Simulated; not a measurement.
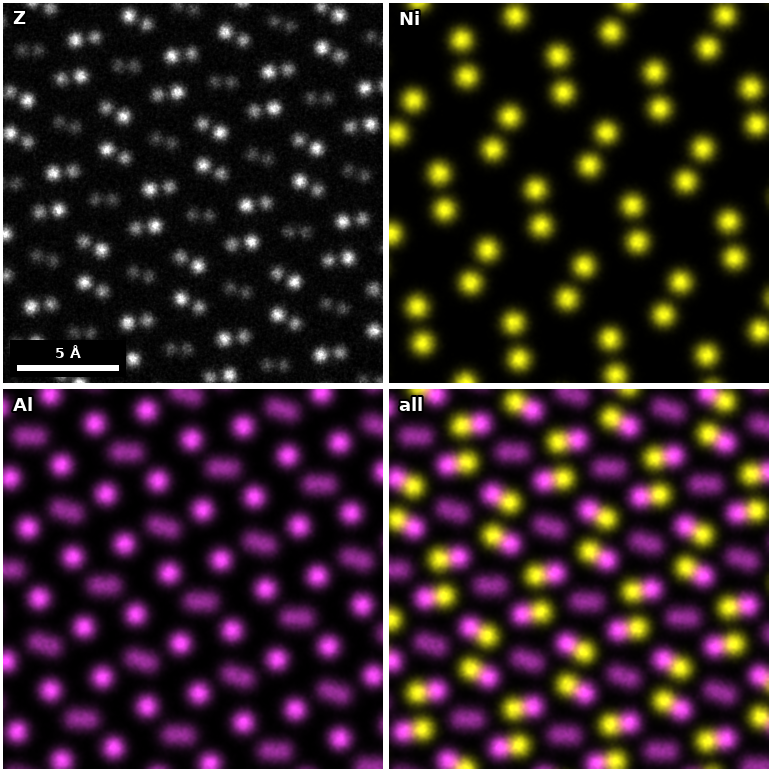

A crystal along [010]. Panel Z: The image is simulated as a sum over atoms of Z^1.6, blurred by a 0.52 Å probe (no channelling). The probe carries 15 % of its weight in a tail 2.5 times as wide. Shot noise was added. The other panels are simulated element maps (the number of atoms of one element along the beam, blurred by 0.9 Å, with counting noise; each on its own scale, no channelling); the last overlays them.

**Describe the distribution of the elements over the columns.**

The projected cell (4.80 × 6.64 Å, 90°) holds 12 columns: 8 of Al and 4 of Ni. No column is shared by two of the mapped elements. The brightest columns of the Z-contrast image hold Ni.

The crystal is Al₃Ni (Pnma, No. 62). Structure used: coordinates from a relaxation with DFT PBE, scalar-relativistic, plane waves, PAW.

A run of the PBE cell relaxation behind this (16 atoms in its input) needed 3 min on 4 threads of Intel Xeon Platinum 8259CL (Skylake/Cascade Lake), with a peak memory of 1.4 GiB. The host was shared, and the program was a development build.
